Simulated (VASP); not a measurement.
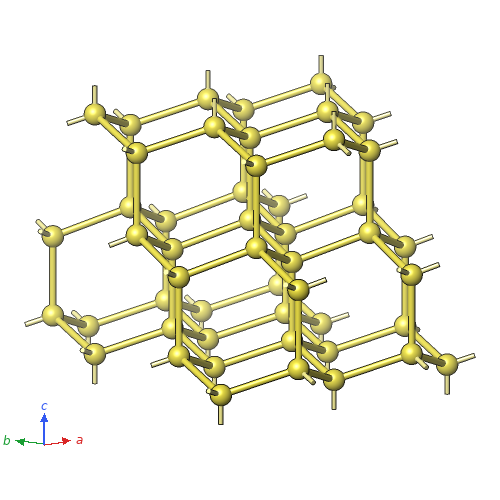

A cut-out of a periodic net derived from a crystal structure. Nodes are coloured by topological kind. Edges to nodes outside the piece are drawn as stubs.

Q: What net is this?

A: A uninodal 4-connected, three-periodic net. It is the dia net, known from diamond, zinc blende and cristobalite.

Q: Give point symbol and coordination sequence.

A: 6^6, sequence 4, 12, 24, 42.

Where the net comes from. System Ga2AsP (space group R3m, No. 160); source of the atomic positions: a cell listed in the Materials Project, as set up for an electronic-structure calculation. Bonds are taken as As–Ga below 2.8 Å and Ga–P below 2.7 Å. The graph is simplified in the usual way: terminal and isolated atoms are pruned, two-connected atoms become edges. As, Ga and P are 4-connected nodes.

Cost: the PBE single point behind this (4 atoms in its input) needed 6 min of wall time on one MPI rank of Intel Xeon Platinum 8488C (Sapphire Rapids). Launch command: `mpirun -np 1 vasp_std > vasp.out`. The host was shared with other jobs.
